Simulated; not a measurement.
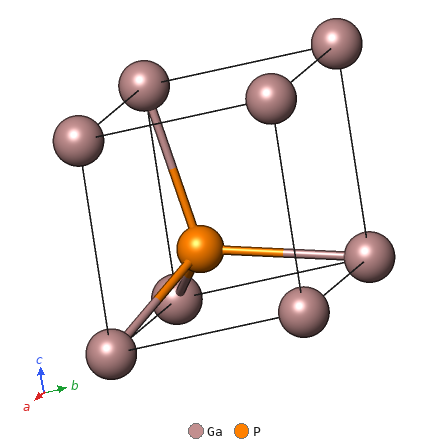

System: substitution (removed Ga, added Fe) in GaP. The picture shows the cell.

The given structure:
```xyz
2
Lattice="0.0000 2.7526 2.7526 2.7526 0.0000 2.7526 2.7526 2.7526 0.0000" Properties=species:S:1:pos:R:3 pbc="T T T"
Ga    0.0000    0.0000    0.0000
P     1.3763    1.3763    1.3763
```

How it was computed, with an electronic-structure code: charge states of a point defect in a periodic supercell, each relaxed, energies over the elements' standard states with the Fermi level at the host's valence band top, point-charge and potential alignment terms added, no band filling term, levels over that top; plane waves with PAW datasets; energies extrapolated to zero smearing. Level: PBE, allowed.

host atoms in supercell 32; wave cutoff 420 eV; k mesh 2×2×2; occupations Gaussian; smearing width 0.01 eV; k shift (0.5, 0.5, 0.5) (mesh steps); start displacement 0 Å; defect kind substitution; removed element Ga; added element Fe; defect place (0, 0, 0) (fraction of the host cell vector); host gap 1.583 eV; static dielectric xx yy zz (12.85, 12.85, 12.85).

Predict the formation energy of each charge state against the Fermi level.

The stable charge changes at 0.06 eV (+1/0) and 0.51 eV (0/−1) above the valence band top. Of the charges run, the lowest is +1 at the valence band top, −1 at mid-gap and −1 at the conduction band bottom, 1.58 eV higher. With the Fermi level at mid-gap the formation energy is 1.6 eV against the elements' standard states.

```csv
charge,formation energy with the Fermi level at the valence band top (eV)
+1,1.78
0,1.84
-1,2.35
```

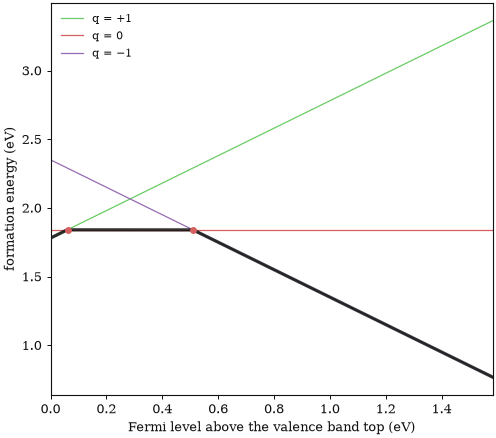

The thick line follows the lowest charge state; the axis spans the host's computed gap.

Limits of the calculation: a crossing between the sampled k points may be missed; charged cell in a neutralising background; coarse k mesh; narrow smearing for a metal; potential alignment in doubt; small supercell; starting moments lost; symmetry that the supercell leaves at the site kept.

Wall-clock times with 32 atoms in the input: PBE single point, 14 s on 4 threads of Arm Neoverse V1; PBE relaxation (3 runs), 2.3 to 4 min each on 4 threads of Intel Xeon Platinum 8259CL (Skylake/Cascade Lake). Launch command of the longest: `dft run input.yaml --threads 4 --pin off --max-ram 10240MiB --backend cpu --events-out ev --progress --plain --runs-dir out`. The times give a sense of scale, and aren't a controlled comparison. The machines were shared, so the times are rough. The program was a development build.
